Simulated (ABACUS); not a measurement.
## Run report: PbSe, band-structure run (part 2 of 2)

PbSe (Fm-3m, 2 atoms in the cell); Kohn-Sham DFT of a periodic cell, PBEsol, SPMS ONCV 1.0 PBE, no spin polarisation (ABACUS 3.10.1); cutoff 1183.69 eV, fermi-dirac of 0.05 eV. The structure derives from an entry of the Crystallography Open Database. It belongs to a series of runs on one base structure; here: bands on the converged density.

Geometry of the input (Å; fractional positions):
```
0.0000  3.0606  3.0606
3.0606  0.0000  3.0606
3.0606  3.0606  0.0000
Pb 0.0000  0.0000  0.0000
Se 0.5000  0.5000  0.5000
```

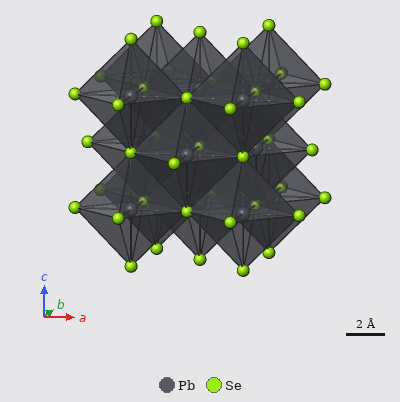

*The structure as given in the input (polyhedral view of the cell 4 times as large as that of the calculation, set on its symmetry axes, seen slightly off an axis; polyhedra are completed across the faces of the cell).*

## What the program printed, continued
```
 k(3/102) Iter steps (avg)=8 threshold=1e-07

 k(4/102) Iter steps (avg)=9 threshold=1e-07

 k(5/102) Iter steps (avg)=10 threshold=1e-07

 k(6/102) Iter steps (avg)=11 threshold=1e-07
 k(7/102) Iter steps (avg)=11 threshold=1e-07
 k(8/102) Iter steps (avg)=13 threshold=1e-07
 k(9/102) Iter steps (avg)=15 threshold=1e-07

 k(10/102) Iter steps (avg)=11 threshold=1e-07

 k(11/102) Iter steps (avg)=12 threshold=1e-07
 k(12/102) Iter steps (avg)=13 threshold=1e-07
 k(13/102) Iter steps (avg)=13 threshold=1e-07
 k(14/102) Iter steps (avg)=12 threshold=1e-07
 k(15/102) Iter steps (avg)=12 threshold=1e-07
 k(16/102) Iter steps (avg)=13 threshold=1e-07
 k(17/102) Iter steps (avg)=11 threshold=1e-07
 k(18/102) Iter steps (avg)=13 threshold=1e-07
 k(19/102) Iter steps (avg)=11 threshold=1e-07
 k(20/102) Iter steps (avg)=10 threshold=1e-07
 k(21/102) Iter steps (avg)=10 threshold=1e-07
 k(22/102) Iter steps (avg)=11 threshold=1e-07
 k(23/102) Iter steps (avg)=11 threshold=1e-07
 k(24/102) Iter steps (avg)=12 threshold=1e-07
 k(25/102) Iter steps (avg)=12 threshold=1e-07
 k(26/102) Iter steps (avg)=13 threshold=1e-07
[... levels at 26 k points of this process ...]

 Density error is 0.00000000000
                          Error Threshold = 1.00000000000e-07
----------------------------------------------------------
     Energy           Rydberg                 eV
----------------------------------------------------------
 E_KohnSham     -354.8801887864      -4828.3926748109
 E_KS(sigma->0) -354.8801273022      -4828.3918382755
 E_Harris       -354.8801887864      -4828.3926748109
 E_band         -28.3254947953       -385.3881278855
 E_one_elec     -143.5770083400      -1953.4654152169
 E_Hartree      83.5074911067        1136.1777047356
 E_xc           -73.4541479123       -999.3949533425
 E_Ewald        -221.3564006724      -3011.7083379163
 E_entropy(-TS) -0.0001229684        -0.0016730708
 E_descf        0.0000000000         0.0000000000
 E_exx          0.0000000000         0.0000000000
 E_Fermi        0.7642581355         10.3982653851
----------------------------------------------------------

 charge density convergence is achieved
 final etot is -4828.3926748 eV
 EFERMI = 10.398265385 eV

 STATE ENERGY(eV) AND OCCUPATIONS    NSPIN == 1
 1/26 kpoint (Cartesian) = 0.0000 0.0000 0.0000 (5209 pws)
       1       -36.8097      0.0196078
       2       -36.8097      0.0196078
       3       -36.8062      0.0196078
       4       -36.8062      0.0196078
       5       -36.8062      0.0196078
       6       -6.38116      0.0196078
       7       -6.38116      0.0196078
       8       -6.38116      0.0196078
       9       -6.37349      0.0196078
      10       -6.37349      0.0196078
      11       -3.31586      0.0196078
      12        4.00498      0.0196078
      13        8.40933      0.0196078
      14        8.40933      0.0196078
      15        8.40933      0.0196078
      16        14.9775    3.29479e-42
      17        14.9775    3.29479e-42
      18        14.9775    3.29479e-42
      19        16.7658    9.64531e-58
      20        16.7658    9.64531e-58
      21        16.7658    9.64531e-58
      22        18.3745    1.02660e-71
      23        18.5043    7.65462e-73
      24        19.2839    1.29559e-79
      25        19.2839    1.29559e-79

 2/26 kpoint (Cartesian) = 0.0000 0.070711 0.0000 (5253 pws)
       1       -36.8097      0.0196078
       2       -36.8097      0.0196078
       3       -36.8062      0.0196078
       4       -36.8062      0.0196078
       5       -36.8062      0.0196078
       6       -6.38163      0.0196078
       7       -6.38009      0.0196078
       8       -6.38009      0.0196078
       9       -6.37502      0.0196078
      10       -6.37301      0.0196078
      11       -3.29008      0.0196078
      12        3.91649      0.0196078
      13        8.37069      0.0196078
      14        8.37069      0.0196078
      15        8.56544      0.0196078
      16        14.4572    1.08946e-37
      17        14.9293    8.64534e-42
      18        14.9293    8.64533e-42
      19        16.5193    1.33480e-55
      20        16.9545    2.21803e-59
      21        16.9545    2.21803e-59
      22        18.6907    1.84036e-74
      23        18.6980    1.59170e-74
      24        19.3137    7.14974e-80
      25        19.7485    1.19466e-83

 3/26 kpoint (Cartesian) = 0.0000 0.14142 0.0000 (5265 pws)
       1       -36.8097      0.0196078
       2       -36.8097      0.0196078
       3       -36.8062      0.0196078
       4       -36.8062      0.0196078
       5       -36.8062      0.0196078
       6       -6.38297      0.0196078
       7       -6.38009      0.0196078
       8       -6.37697      0.0196078
       9       -6.37697      0.0196078
      10       -6.37160      0.0196078
      11       -3.21300      0.0196078
      12        3.69288      0.0196078
      13        8.26015      0.0196078
      14        8.26015      0.0196078
      15        8.96436      0.0196078
      16        13.4232    1.04350e-28
      17        14.8497    4.24308e-41
      18        14.8497    4.24308e-41
      19        16.0485    1.64073e-51
      20        17.4478    1.15035e-63
      21        17.4478    1.15035e-63
      22        18.8809    4.10093e-76
      23        19.3995    1.28366e-80
      24        19.4028    1.20134e-80
      25        21.0081        0.00000

 4/26 kpoint (Cartesian) = 0.0000 0.21213 0.0000 (5269 pws)
       1       -36.8097      0.0196078
       2       -36.8096      0.0196078
       3       -36.8062      0.0196078
       4       -36.8062      0.0196078
       5       -36.8062      0.0196078
       6       -6.38975      0.0196078
       7       -6.38507      0.0196078
       8       -6.37206      0.0196078
       9       -6.37206      0.0196078
      10       -6.36942      0.0196078
      11       -3.08595      0.0196078
      12        3.41534      0.0196078
      13        8.09268      0.0196078
      14        8.09268      0.0196078
      15        9.38737      0.0196078
      16        12.4663    2.13594e-20
      17        14.8238    7.12102e-41
      18        14.8238    7.12102e-41
      19        15.5678    2.45792e-47
      20        18.1396    1.12687e-69
      21        18.1396    1.12687e-69
      22        19.0811    7.47980e-78
      23        19.5514    6.15172e-82
      24        20.2641    3.96677e-88
      25        22.5875        0.00000

 5/26 kpoint (Cartesian) = 0.0000 0.28284 0.0000 (5297 pws)
       1       -36.8097      0.0196078
       2       -36.8096      0.0196078
       3       -36.8062      0.0196078
       4       -36.8062      0.0196078
       5       -36.8062      0.0196078
       6       -6.40478      0.0196078
       7       -6.38771      0.0196078
       8       -6.36666      0.0196078
       9       -6.36577      0.0196078
      10       -6.36577      0.0196078
      11       -2.91300      0.0196078
      12        3.14964      0.0196078
      13        7.88956      0.0196078
      14        7.88956      0.0196078
      15        9.35192      0.0196078
      16        12.1388    1.49292e-17
      17        14.8827    2.19220e-41
      18        14.8827    2.19220e-41
      19        15.1322    1.49313e-43
      20        18.9654    7.57318e-77
      21        18.9654    7.57318e-77
      22        19.3432    3.95783e-80
      23        19.7591    9.66082e-84
      24        21.2359        0.00000
      25        24.2376        0.00000

 6/26 kpoint (Cartesian) = 0.0000 0.35355 0.0000 (5321 pws)
       1       -36.8097      0.0196078
       2       -36.8096      0.0196078
       3       -36.8063      0.0196078
       4       -36.8062      0.0196078
       5       -36.8062      0.0196078
       6       -6.42484      0.0196078
       7       -6.39063      0.0196078
       8       -6.36361      0.0196078
       9       -6.35867      0.0196078
      10       -6.35867      0.0196078
      11       -2.70304      0.0196078
      12        2.93688      0.0196078
      13        7.67412      0.0196078
      14        7.67412      0.0196078
      15        8.64563      0.0196078
      16        12.6487    5.56057e-22
      17        14.7573    2.69626e-40
      18        15.0226    1.33535e-42
      19        15.0226    1.33535e-42
      20        19.6843    4.31559e-83
      21        19.8845    7.87586e-85
      22        19.8845    7.87586e-85
      23        20.0248    4.75412e-86
      24        22.2978        0.00000
      25        25.2971        0.00000

[... levels at 20 further k points ...]

 --------------------------------------------
 !FINAL_ETOT_IS -4828.392674810902 eV
 --------------------------------------------

 Output bands in file: OUT.PbSe/BANDS_1.dat
```

## Standard output
```
ABACUS v3.10.1

               Atomic-orbital Based Ab-initio Computation at UStc

 dft_functional readin is: pbesol
 dft_functional in pseudopot file is: PBE
 Please make sure this is what you need
 dft_functional readin is: pbesol
 dft_functional in pseudopot file is: PBE
 Please make sure this is what you need

%%%%%%%%%%%%%%%%%%%%%%%%%%%%%%%%%%%%%%%%%%%%%%%%%%%%%%%%%%%%%%%%%%%%%%%%%%%%%%%%%%%%%%%%%%%%%%%%%%%%%%%%%
 Warning: the number of valence electrons in pseudopotential > 4 for Pb: [Xe] 4f14 5d10 6s2 6p2
 Warning: the number of valence electrons in pseudopotential > 6 for Se: [Ar] 3d10 4s2 4p4
 Pseudopotentials with additional electrons can yield (more) accurate outcomes, but may be less efficient.
 If you're confident that your chosen pseudopotential is appropriate, you can safely ignore this warning.
%%%%%%%%%%%%%%%%%%%%%%%%%%%%%%%%%%%%%%%%%%%%%%%%%%%%%%%%%%%%%%%%%%%%%%%%%%%%%%%%%%%%%%%%%%%%%%%%%%%%%%%%%

 UNIFORM GRID DIM        : 50 * 50 * 50
 UNIFORM GRID DIM(BIG)   : 50 * 50 * 50
 ---------------------------------------------------------
 ---------------------------------------------------------
 SPIN    KPOINTS         PROCESSORS  THREADS
 1       102             4           4
 ---------------------------------------------------------
 Use plane wave basis
 ---------------------------------------------------------
 ELEMENT NATOM       XC
 Pb      1
 Se      1
 ---------------------------------------------------------
 Initial plane wave basis and FFT box
 ---------------------------------------------------------
 -------------------------------------------
 NONSELF-CONSISTENT :
 -------------------------------------------
 START CHARGE      : file
 ITER       ETOT/eV          EDIFF/eV         DRHO
 DA1     -4.82839267e+03   0.00000000e+00   0.0000e+00
```

## Summary

```tsv
quantity	value
outcome	converged
space group (tolerance 0.01 Å)	Fm-3m (225)
electrons treated	30
Fermi energy of the self-consistent step	10.399 eV
gap on the band path	0.21 eV
hardware	4 threads of Intel Xeon @ 2.50GHz (Skylake/Cascade Lake), 16 GiB of memory available, shared host
```

## Notes

Spin–orbit coupling is left out, which matters for Pb.
